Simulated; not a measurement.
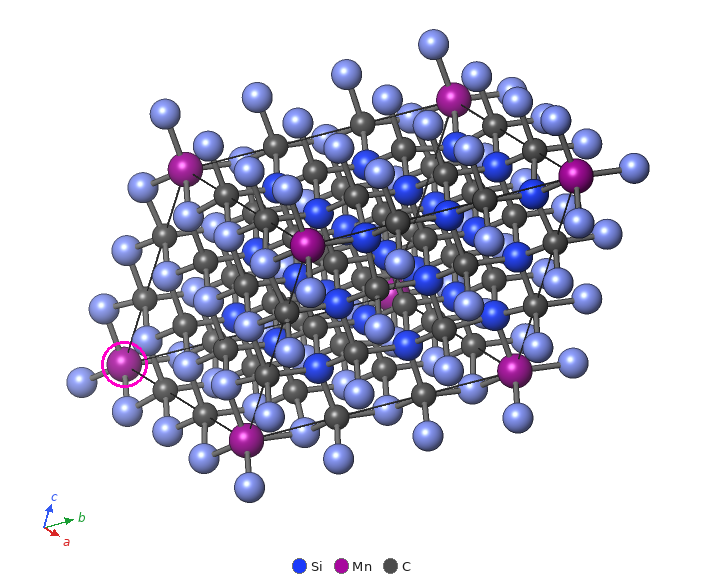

We look at a ball-and-stick model of the crystal slightly off an axis. Lines trace the edges of the simulation cell. The first bonded neighbours in the surrounding cells are also shown, in fainter colours.

Edges and angles: a = 9.24 Å, b = 9.24 Å, c = 9.24 Å, α = 60.00°, β = 60.00°, γ = 60.00°.

Connected in the drawing: C–Si up to 2.17 Å, Mn–Si up to 2.38 Å (cut-off distances).

The composition is MnSi₂₇C₂₆.

Q: What is C bonded to?

A: Four Si in a tetrahedral arrangement at about 1.9 Å.

Q: Name the atom inside the ring and give its neighbours.

A: It is the only manganese atom in the cell, bonded to four Si in a tetrahedral arrangement at about 2.1 Å.

Q: How far does the bonding extend?

A: The bonds build a three-dimensional framework.

Origin of the cell: a structure as deposited in the Crystallography Open Database, repeated into a supercell with a point defect put in. The atoms were relaxed in a fixed cell with the program, DFT, PBE, plane-wave PAW, scalar-relativistic.

At this level of theory the run's own cell isn't at rest (compressed, at 8 GPa), so its distances can differ from those at equilibrium, the more so the softer the solid.

Time and hardware: the run behind this (54 atoms in its input) took 12 min of wall time on 4 threads of Arm Neoverse V2, with a peak memory of 3.3 GiB. Command: `dft run input.yaml --threads 4 --pin off --max-ram 8192MiB --backend cpu --events-out ev --progress --plain --runs-dir out`. The host was shared, and the program was a development build.
